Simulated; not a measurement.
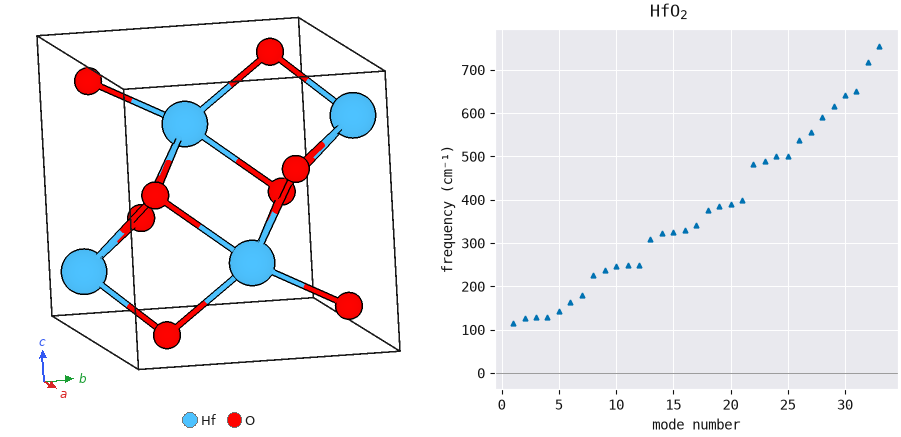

**Figure.** Zone-centre optical phonon frequencies (the three acoustic modes are left out) for HfO₂, space group P2_1/c (No. 14). The conventional cell is drawn beside the plot.

No frequency is imaginary, so the structure is stable to these displacements (zone-boundary modes weren't tested here). The highest mode lies at 755.8 cm⁻¹ (without the field of polar modes).

Method: harmonic phonon frequencies at the zone centre with atoms at rest in the given cell, without the long-range term of polar modes, the three translations left out, imaginary frequencies are negative; plane waves with PAW datasets, Γ-centred k mesh. Level: PBEsol, no spin polarisation.

wave cutoff 420 eV; k mesh 6×6×6; occupations fixed; pressure 0 GPa; phonon method linear response.

Starting cell:
```cif
data_structure
_symmetry_space_group_name_H-M 'P 1'
_symmetry_Int_Tables_number 1
_cell_length_a 5.0959
_cell_length_b 5.1768
_cell_length_c 5.2712
_cell_angle_alpha 90.000
_cell_angle_beta 99.622
_cell_angle_gamma 90.000
_cell_volume 137.10
loop_
_atom_site_label
_atom_site_type_symbol
_atom_site_fract_x
_atom_site_fract_y
_atom_site_fract_z
_atom_site_occupancy
Hf1 Hf 0.27714 0.04297 0.20817 1
Hf2 Hf 0.72286 0.54297 0.29183 1
Hf3 Hf 0.72286 0.95703 0.79183 1
Hf4 Hf 0.27714 0.45703 0.70817 1
O1 O 0.44715 0.75816 0.47997 1
O2 O 0.55285 0.25816 0.02003 1
O3 O 0.55285 0.24184 0.52003 1
O4 O 0.44715 0.74184 0.97997 1
O5 O 0.07116 0.33720 0.34099 1
O6 O 0.92884 0.83720 0.15901 1
O7 O 0.92884 0.66280 0.65901 1
O8 O 0.07116 0.16280 0.84099 1
```

The PBEsol phonon run behind this took 20 min on 4 threads of Arm Neoverse V1, with a peak memory of 5.1 GiB. Launch command: `dft run input.yaml --threads 4 --pin off --max-ram 12288MiB --backend cpu --events-out ev --progress --plain --runs-dir out`. The host was shared with other jobs. The program was a development build.
